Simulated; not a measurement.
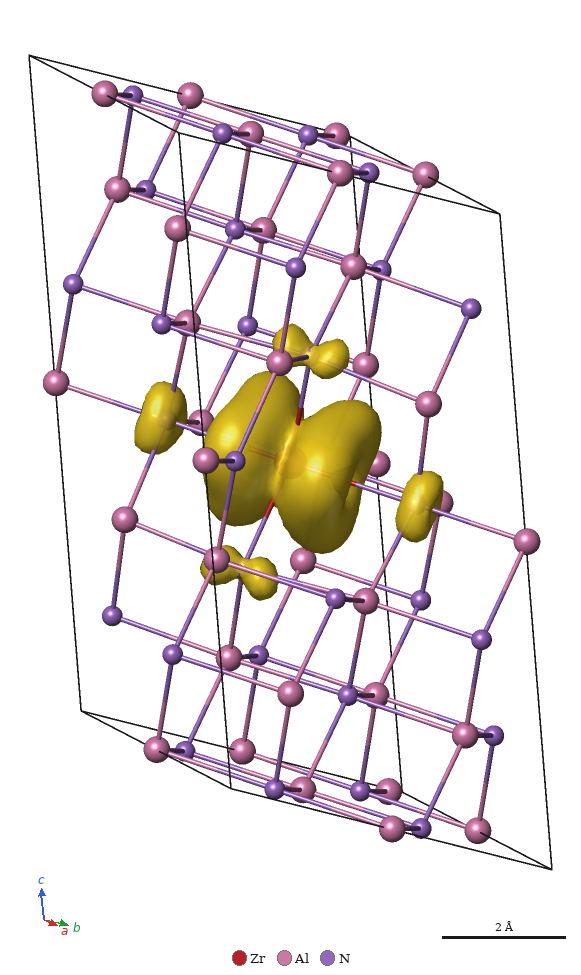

The picture shows: Zr on an aluminium site in AlN (48-site supercell, relaxed). Density of the Kohn–Sham states between −0.25 and +0.25 eV from the Fermi level, scaled to one electron: yellow surface at 0.015 1/Å³, in the supercell (defect at the centre) seen slightly off an axis.

Host space group P6_3/mmc; k mesh 2×2×2, Gaussian smearing of 0.05 eV; spin-polarised. The host cell comes from a database of computed structures, not from a measurement. Periodic copies of the defect are only 7.1 Å apart, so its states may overlap. The defect started at one place with small seeded moments; other sites and spin states weren't tried.

The calculation used an electronic-structure code, DFT PBE, scalar-relativistic, plane waves, PAW.

Core electrons are frozen (PAW), so the fields are smoothed inside the atomic spheres.

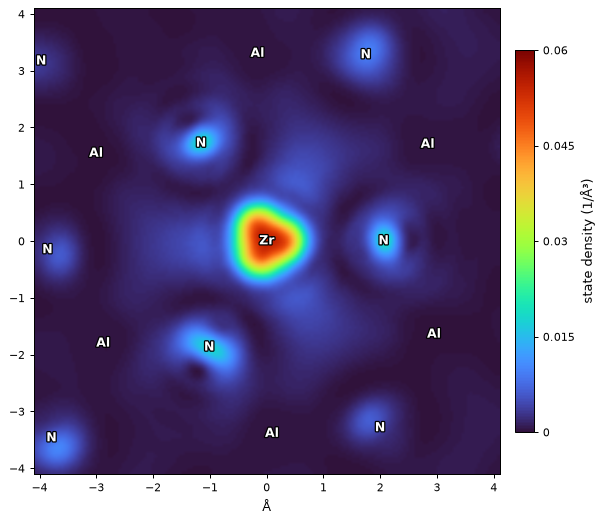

Also shown: a map on a plane through the defect site (centre) and two of its neighbours; periodic copies of the defect may show near the edges.

**Describe this state.**

The summed density of these states is localised: about 70 % of it stands above the even share that like atoms far from the site hold, and about 70 % lies on the six atoms within 2.3 Å of the site, out of 48. The largest shares are on the Zr atom at the site (35 %), two N atoms 2.2 Å from the site (15 % together) and three N atoms 2.1 Å from the site (20 % together).
- Shares are sums over atomic cells sized by the Bader volumes.
- Projected on a minimal set of atomic orbitals, a measure other than the cells, its character is Zr 4d (55 %), N 2p (15 %) and Al 3s (10 %).
- The window holds 2.1 one-electron states a cell.
- The perfect supercell's gap on this k mesh is 3.3 eV (semilocal functionals narrow gaps, and a coarse mesh can miss the band edges).

Run times: 29 s (state densities), 4.9 s (perfect supercell) and 3.8 min (neutral defect), on 4 threads of Arm Neoverse V1, with other jobs on the host.
